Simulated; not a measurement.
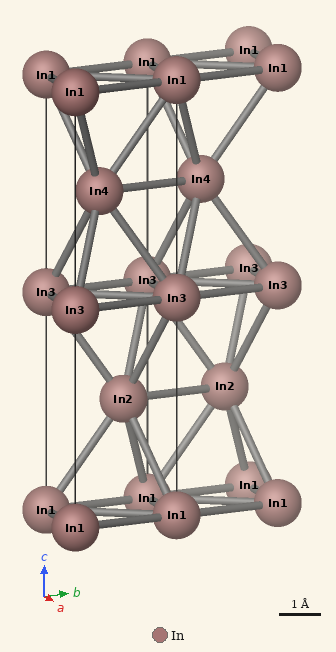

The starting point is a symmetric starting cell of In. The picture is a ball-and-stick view of the cell of the calculation, repeated 1 × 2 × 1 with one cell outlined, seen slightly off an axis.

Theory: DFT PBEsol, scalar-relativistic, plane waves, PAW. Settings: plane-wave cutoff 420 eV; k-point mesh 12 × 12 × 4; occupations gaussian; smearing width 0.1 eV; no spin polarisation.

Change: The cell is strained by −3.8 % along c and +5.2 % across it (volume +6.3 %) and atoms are displaced by 0.14 Å relative to the cell: In4 0.14 Å along −c. No relaxation follows. The starting cell wasn't computed here and needn't be at equilibrium, so the pressure needn't be due to the change alone.

The input:
```yaml
crystal:
  lattice:
    - [3.5371154604, 0.0, 0.0]
    - [-1.7685577302, 3.0632318448, 0.0]
    - [0.0, 0.0, 10.3840275852]
  atoms:
    - { symbol: In, position: [0.0, 0.0, 0.0] }
    - { symbol: In, position: [0.33333333, 0.66666667, 0.2630949236] }
    - { symbol: In, position: [0.0, 0.0, 0.5] }
    - { symbol: In, position: [0.66666667, 0.33333333, 0.7369050764] }
basis:
  ecutwfc: 420
kpoints:
  mp_grid: { grid: [12, 12, 4] }
hamiltonian:
  xc: pbesol
scf:
  occupations: { method: gaussian, width: 0.1 }
output:
  forces: true
  stress: true
  eigenvalues: true
```

Command:
```bash
dft run input.yaml --threads 1 --pin off --max-ram 1331MiB --backend cpu --events-out ev --progress --plain --runs-dir out
```

Predict the response.

Answer. The pressure is −2.8 GPa (not all of it need come from the change, since the unchanged cell can be under pressure at this level too). The principal stresses (compression positive) are −2.0 GPa along c and −3.1 GPa across it. The largest forces, 0.34 eV/Å, act on In2 and In4; on In4 it points along +c. The forces point straight back along the displacements (cosine −1.00). Near-neighbour distances before and after: In–In 3.364 → 3.537 Å, In–In 3.326 → 3.197 to 3.411 Å. The space group (tolerance 0.01 Å) goes from P6_3/mmc (No. 194) to P-3m1 (No. 164).

Drawn alike, the variant:

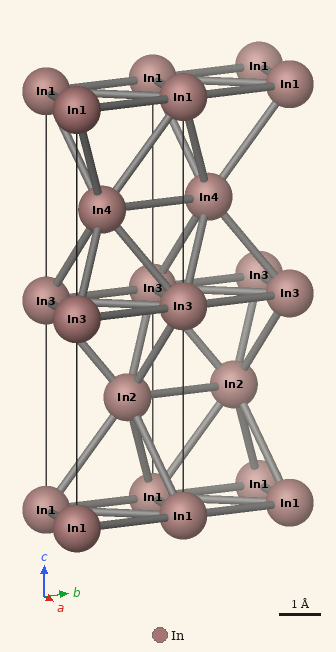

Cost: the PBEsol single point behind this (4 atoms in its input) needed 30 s (wall time) on one thread (processor not recorded). The program was a development build.
